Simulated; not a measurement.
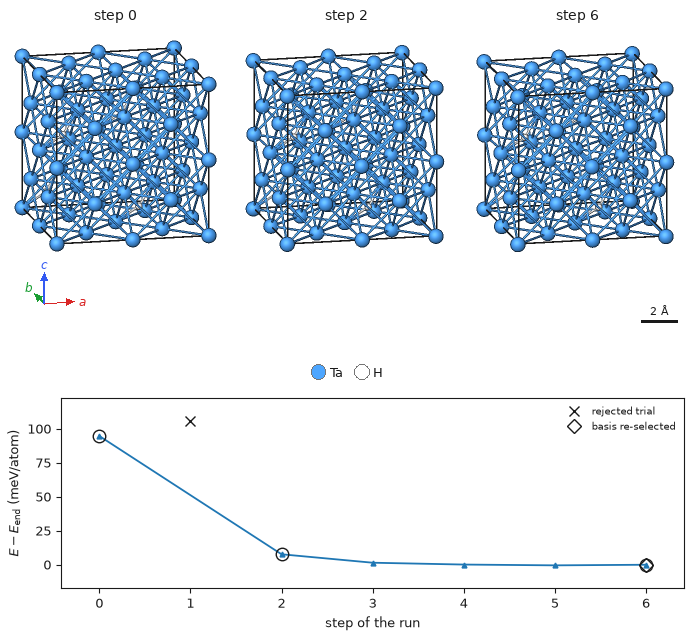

Frames of a relaxation of solid Ta8H (set up in F-43m) (coarse preliminary run), marked on the history of the run. A ball-and-stick model of the conventional cell (4 times the calculation's cell), seen slightly off an axis. Lengths and directions refer to the drawn axes.

Case: 1 H put on empty site 2 of 8 host cells, relaxed.

All numbers below come from DFT PBE, scalar-relativistic, plane waves, PAW. Set-up: plane-wave cutoff 420 eV; k-point mesh 4 × 4 × 4; occupations gaussian; smearing width 0.1 eV; no spin polarisation; cell and atoms relaxed; force threshold 0.0325 eV/Å; at most 70 steps.

Describe the path.

After 4 accepted moves (6 points after the start) the energy has fallen by 94.7 meV per atom. Largest force component: 0.85 eV/Å at the start, 0.0071 eV/Å at the end. The pressure goes from −12.83 to −0.02 GPa. The line search rejected the trial step at point 1 of the run, counted from 0. At 1 point the geometry stayed and the basis and grid were re-selected for the new cell (energy shift of 0.4 meV per atom at most each time). The largest moves relative to the cell, 0.083 Å, are those of Ta atoms. H stays in place. The drawn cell changes as follows: a = b = c 8.742 → 8.518 Å (−2.6 %); the volume changes by −7.5 %. Among the contacts that change: Ta–Ta 3.091 → 2.876 Å, Ta–Ta 3.091 → 2.964 Å, Ta–Ta 3.091 → 3.013 Å, Ta–Ta 3.091 → 3.148 Å. The space group stays F-43m (No. 216). Cost: 27 s on 2 threads of Arm Neoverse V2 (shared host), peak memory 0.45 GiB. Energy changes below include the shifts from bases selected anew. From step 0 to 2: Ta atoms move most (0.06 Å), volume −6.2 %, energy −87.0 meV per atom. From step 2 to 6: Ta atoms move most (0.03 Å), volume −1.4 %, energy −7.7 meV per atom.
